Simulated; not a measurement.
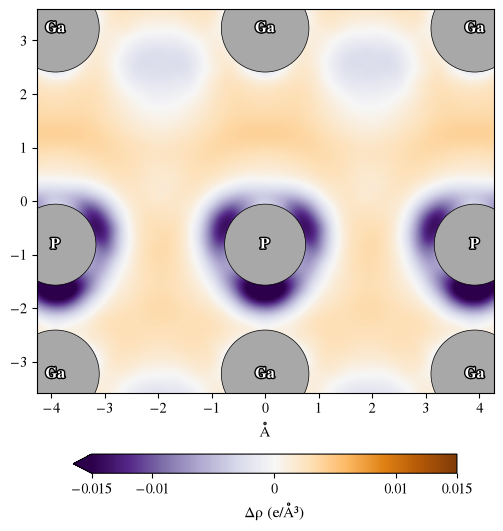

GaP. Difference of the valence pseudo-densities of two functionals at the same geometry, on the (100) plane of the calculation cell: LDA less BLYP.

Both computed with an electronic-structure code (plane waves, PAW), on the same k-point mesh. Grey discs cover the atomic cores.

**What does the difference map show?**

Against BLYP, LDA gives less density around P (−0.010 e/Å³ on average at 0.9 Å from the nucleus), more density in the space between the atoms (+0.002 e/Å³ on average) and a change of −0.008 e/Å³ at the midpoint of Ga–P.

Of two timed runs behind this (inputs of 4 atoms), the shorter took 3.7 s of wall time and the longer 3.8 s, on 2 threads of Arm Neoverse V1. The hosts were shared, so the times are rough. The program was a development build.
